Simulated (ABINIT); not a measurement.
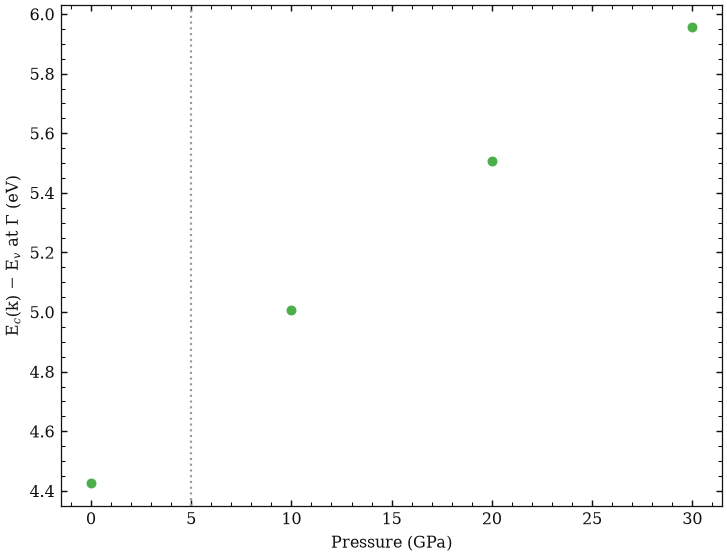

Lowest conduction level at Γ, counted from the valence-band top at Γ. One run is left out (dotted line).

System: rocksalt MgO, space group Fm-3m (No. 225), 2 atoms in the primitive cell. Cell and atoms are relaxed at each pressure; at 0 GPa, cubic a = 4.257 Å. ABINIT; PBE, JTH PAW PBE v2.0, no spin polarisation, no spin-orbit coupling, 11×11×11 k mesh, 626 eV cutoff, Fermi-Dirac smearing of 0.05 eV.

| pressure | Γ (eV) | volume (Å³/atom) |
| --- | --- | --- |
| 0 GPa | 4.43 | 9.64 |
| 10 GPa | 5.01 | 9.08 |
| 20 GPa | 5.51 | 8.65 |
| 30 GPa | 5.96 | 8.31 |

Estimate the values at 5 GPa.

Answer. A fit through the other points gives 4.72 eV at Γ (a parabola). The run itself gives 4.73 eV, within 0.01 eV of the estimate.

LDA, GGA and most meta-GGA functionals understate gaps.

Time and hardware: 5 timed runs behind this (PBE cell relaxation; inputs of 2 atoms) took 55 to 75 s of wall time each (median 70 s), on one thread of Arm Neoverse V1. Launch command: `abinit run.abi > log 2>&1`. The hosts were shared with other jobs, which can slow a run.
